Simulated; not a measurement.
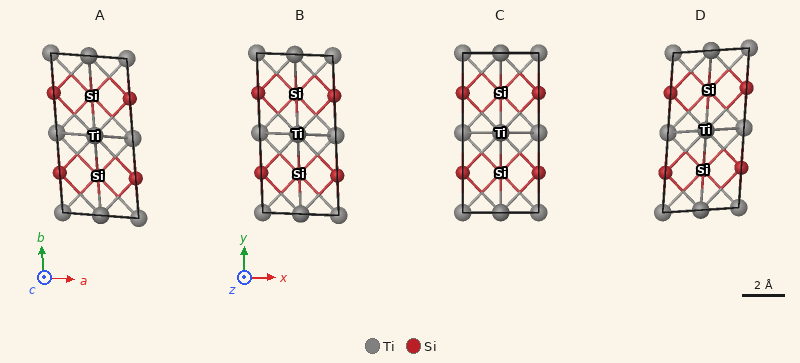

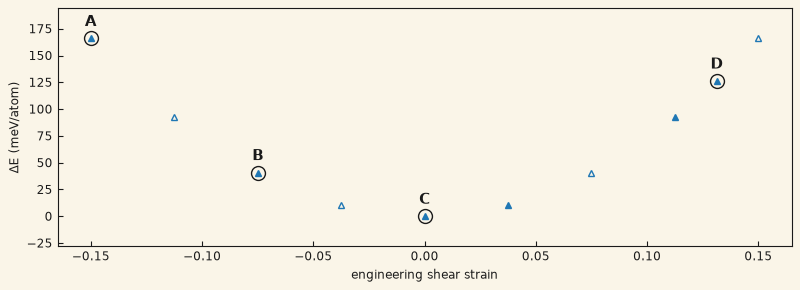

Energy scan for a crystal of TiSi (Cmmm), in which the cell is strained in shear in the xy plane, with the atoms kept at their fractional coordinates. x, y and z are the Cartesian axes of the input. The lettered frames are marked on the plot. Hollow markers are points alike by symmetry, not computed again. A ball-and-stick model of the cell of the calculation, seen along the c axis.

Level of theory: DFT r2SCAN, scalar-relativistic, plane waves, PAW. (plane-wave cutoff 500 eV; k-point mesh 12 × 6 × 10; occupations gaussian; smearing width 0.15 eV; no spin polarisation). Energies (free energies at the smearing named) are counted from the relaxed crystal.

> Describe the profile.

Of the computed points the lowest is at the strain 0.00, 0.0 meV/atom. At the ends of the scan the energy is 165.9 meV/atom (−0.15) and 165.9 meV/atom (0.15). The distortion takes the space group from Cmmm to C2/m. At the strain −0.15 the cell of the drawing goes a 3.626 → 3.637 Å, b 7.615 → 7.637 Å, γ 90.0° → 98.6°.

The computed points:

```tsv
engineering shear strain	ΔE (meV/atom)
−0.1500	165.9
−0.1125	92.4
−0.0750	40.8
−0.0375	10.2
0.0000	0.0
0.0375	10.2
0.0750	40.8
0.1125	92.4
0.1312	126.2
0.1500	165.9
```

Points that are alike by symmetry were computed once.

Run times: 6 of the runs behind this (r2SCAN single point; inputs of 8 atoms) took 29 to 38 s of wall time each (median 36 s), on 2 threads of Intel Xeon 6975P-C (Granite Rapids). Launch command: `dft run input.yaml --threads 2 --pin off --max-ram 5120MiB --backend cpu --events-out ev --progress --plain --runs-dir out`. The hosts were shared, and the program was a development build.
